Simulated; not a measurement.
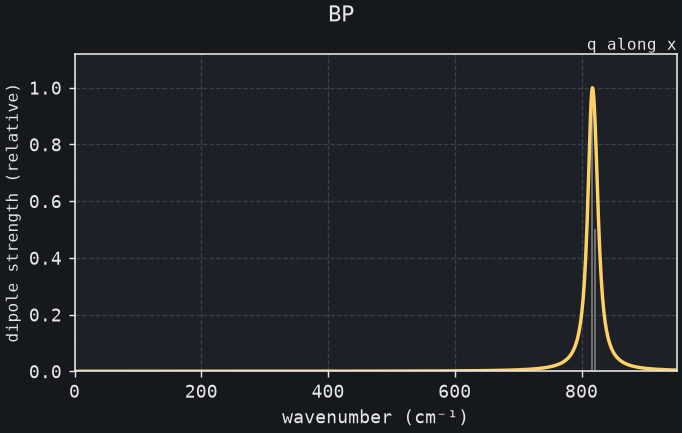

Computed with an electronic-structure code: optical phonons of an insulator on the approach to the zone centre along x, y and z with the field of polar modes, imaginary frequencies are negative; plane waves with PAW datasets. Level: PBEsol, no spin polarisation.

- wave cutoff: 420 eV
- k mesh: 10×10×10
- occupations: fixed
- pressure: 1 GPa

The given structure:
```xyz
2
Lattice="0.0000 2.2557 2.2557 2.2557 0.0000 2.2557 2.2557 2.2557 0.0000" Properties=species:S:1:pos:R:3 pbc="T T T"
B     0.0000    0.0000    0.0000
P     3.3836    3.3836    3.3836
```

**Figure.** Polar optical modes, transverse and longitudinal, approaching the zone centre along x for BP, space group F-43m (No. 216). Lines are broadened by Lorentzians of 16 cm⁻¹ full width; the spectrum is scaled to its strongest line.

The transverse (TO, twofold) lines lie at 815.9 and the longitudinal (LO) ones at 821.8 cm⁻¹, the same along x, y and z by the cubic symmetry.

Note: a crossing between the sampled k points may be missed; response not fully shown to be converged on the k mesh.

Timing: the PBEsol phonon run behind this took 9 s (wall time) on one thread of AMD EPYC 9R45 (Zen 5), with a peak memory of 0.51 GiB. The command was `dft run input.yaml --threads 1 --pin off --max-ram 3072MiB --backend cpu --events-out ev --progress --plain --runs-dir out`. The host was shared, and the program was a development build.
